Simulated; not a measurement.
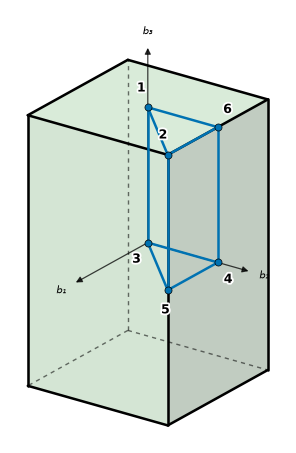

For NbO₂, coordinates from a relaxation at a target pressure of 20 GPa with DFT PBE, scalar-relativistic, plane waves, PAW: the first Brillouin zone of a primitive tetragonal lattice (tP; extended symbol tP1) is drawn with its special points numbered. The drawing is computed from the coordinates (standard cell, symmetry found to 0.002 Å).

a = 4.857 Å, b = 4.857 Å, c = 2.835 Å, α = 90.00°, β = 90.00°, γ = 90.00°.

Labels and path follow the convention of Hinuma et al. (2017), as computed by seekpath; the arrows show the directions of the reciprocal primitive vectors b₁, b₂, b₃, in which coordinates are given.

> Which special point is each number?

```csv
no.,label,coordinates
1,Z,"(0, 0, 1/2)"
2,A,"(1/2, 1/2, 1/2)"
3,Γ,"(0, 0, 0)"
4,X,"(0, 1/2, 0)"
5,M,"(1/2, 1/2, 0)"
6,R,"(0, 1/2, 1/2)"
```

Run time: the run behind this (6 atoms in its input) took 44 s (wall time) on one thread of Intel Xeon Platinum 8259CL (Skylake/Cascade Lake), with a peak memory of 0.52 GiB. The host was shared, and the program was a development build.
